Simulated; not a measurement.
**Fe₃Ge: density, localisation and related maps**

The calculation's input:

```
crystal:
  lattice:
    - [0.0, 2.8168835416, 2.8168835416]
    - [2.8168835416, 0.0, 2.8168835416]
    - [2.8168835416, 2.8168835416, 0.0]
  atoms:
    - { symbol: Ge, position: [0.0, 0.0, 0.0] }
    - { symbol: Fe, position: [0.75, 0.75, 0.75], spin: 3.0 }
    - { symbol: Fe, position: [0.25, 0.25, 0.25], spin: 3.0 }
    - { symbol: Fe, position: [0.5, 0.5, 0.5], spin: 3.0 }
hamiltonian:
  xc: lda
  pseudopotentials: { kind: paw }
magnetization:
  spin_polarized: true
kpoints:
  mp_grid: { grid: [8, 8, 8] }
scf:
  occupations: { method: fermi_dirac, width: 0.05 }
output:
  forces: true
  stress: true
  eigenvalues: true
  write_density: true
  write_potential: true
  elf: true
  volumetric_format: npy
```

Command:

```sh
dft run input.yaml --threads 2 --pin off --max-ram 5632MiB --backend cpu --events-out ev --progress --plain --runs-dir out
```

Below, planes, directions and counts refer to the conventional cell (a = 5.63 Å, b = 5.63 Å, c = 5.63 Å, α = 90.00°, β = 90.00°, γ = 90.00°).

Space group Fm-3m; a cell that goes back to a database of computed crystals (as listed there, or changed since), not necessarily the ambient phase; computed pressure about −8 GPa in this cell; spin-polarised.

Method: Kohn-Sham DFT of a periodic cell, LDA, built-in PAW.

In a PAW calculation such maps are meaningful between the atoms, not at the nuclei.

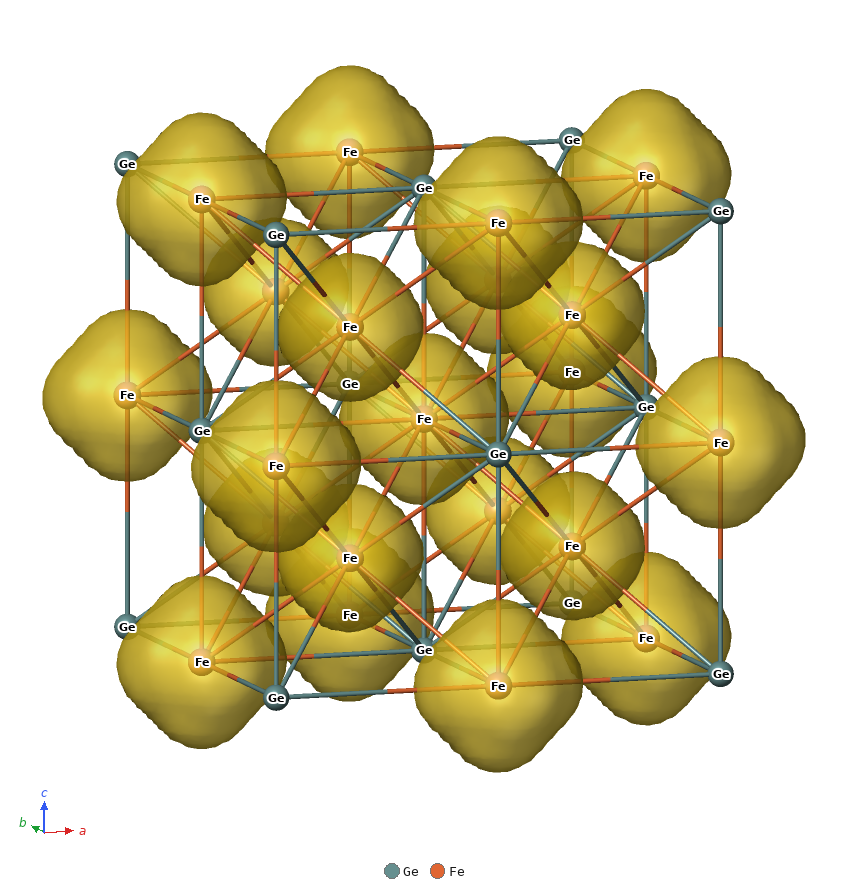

Figure 1. Isosurfaces of the spin density (up minus down) at +0.08 (yellow) and −0.08 e/Å³ (cyan), seen slightly off an axis. Sticks mark near contacts.

Where is the spin, and how is it ordered?

The largest spin moments sit on Fe: +2.5 μB (×4) and +1.3 μB (×8) in one cell of 16 atoms: parallel moments (a ferromagnetic arrangement) in this solution. The cell of the calculation (4 atoms) carries 5.0 μB of net spin moment. Only one sign reaches the isovalue.

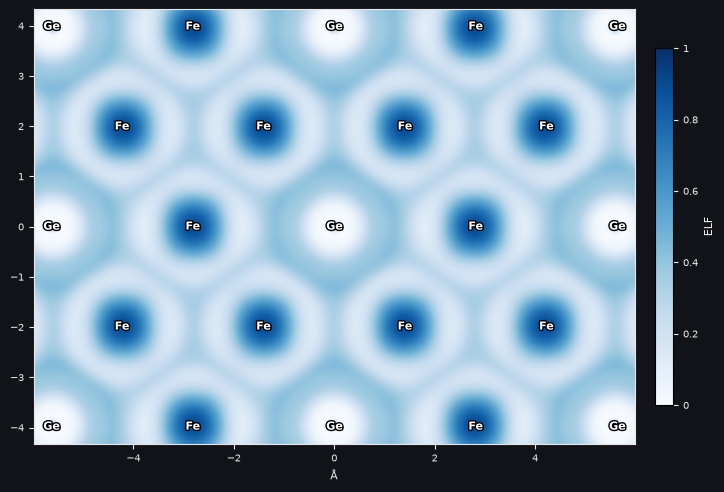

Figure 2. Electron localisation function on the (110) plane of the conventional cell.

What do the fields say about this system?

Atoms in the plane: Ge and Fe.
Fe–Ge (2.44 Å): the ELF is about 0.35 at the midpoint.
Fe–Fe (2.44 Å): the ELF is about 0.30 at the midpoint (no localised pair shows between them).
Fe–Ge (2.82 Å): the ELF is about 0.35 at the midpoint.
The features right at Fe lie inside the PAW spheres, where the map follows smoothed inner orbitals and isn't to be read closely.

Metal or insulator at this level of theory?

It is gapless in this calculation (a metal or semimetal).

The LDA single point behind this (4 atoms in its input) took 6.9 s on 2 threads of Arm Neoverse V2, with a peak memory of 0.43 GiB. The host was shared, so the time is rough. The program was a development build.
